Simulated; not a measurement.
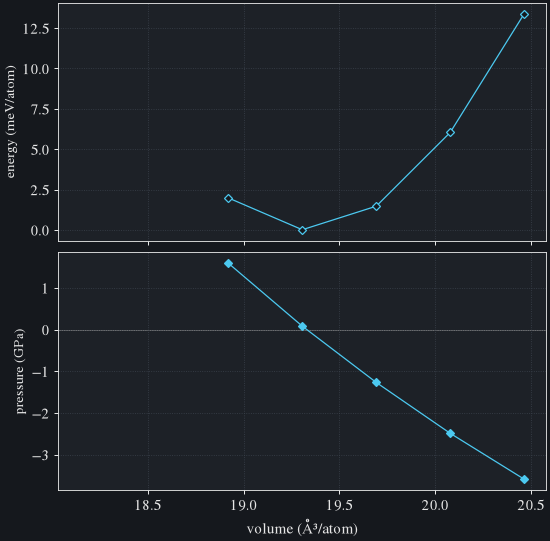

The figure shows the energy and pressure against volume for CaZn₂P₂, space group P-3m1 (No. 164).

Structure:
```
Zn Ca P
1.0
     4.03800    0.00000    0.00000
    -2.01900    3.49701    0.00000
     0.00000    0.00000    6.83600
Zn Ca P
2 1 2
Direct
  0.66667 0.33333 0.36820
  0.33333 0.66667 0.63180
  0.00000 0.00000 0.00000
  0.66667 0.33333 0.73940
  0.33333 0.66667 0.26060
```

Calculation: plane-wave DFT, no spin polarisation; energies at scaled volumes of the given cell, shape and fractions fixed, counted from the fit's minimum, third-order Birch-Murnaghan fit. Level: PBE.

- k mesh: 8×8×4
- occupations: Fermi–Dirac
- smearing width: 0.05 eV
- potentials: built-in PAW
- wave cutoff: 420 eV
- density cutoff: 1680 eV

The points at volume 18.15 Å³/atom and 18.53 Å³/atom are left out of the plot. What values does the calculation give there?

```json
{"volume (Å³/atom)": "18.15", "energy (meV/atom)": "17.86", "pressure (GPa)": "5.13"}
{"volume (Å³/atom)": "18.53", "energy (meV/atom)": "7.79", "pressure (GPa)": "3.26"}
```

Note: shape and atomic fractions are frozen while scaling, which makes layered, chain and framework solids too stiff.

Run time: the PBE equation of state behind this (5 atoms in its input) took 20 s of wall time on 2 threads of Arm Neoverse V2. The host was shared with other jobs. The program was a development build.
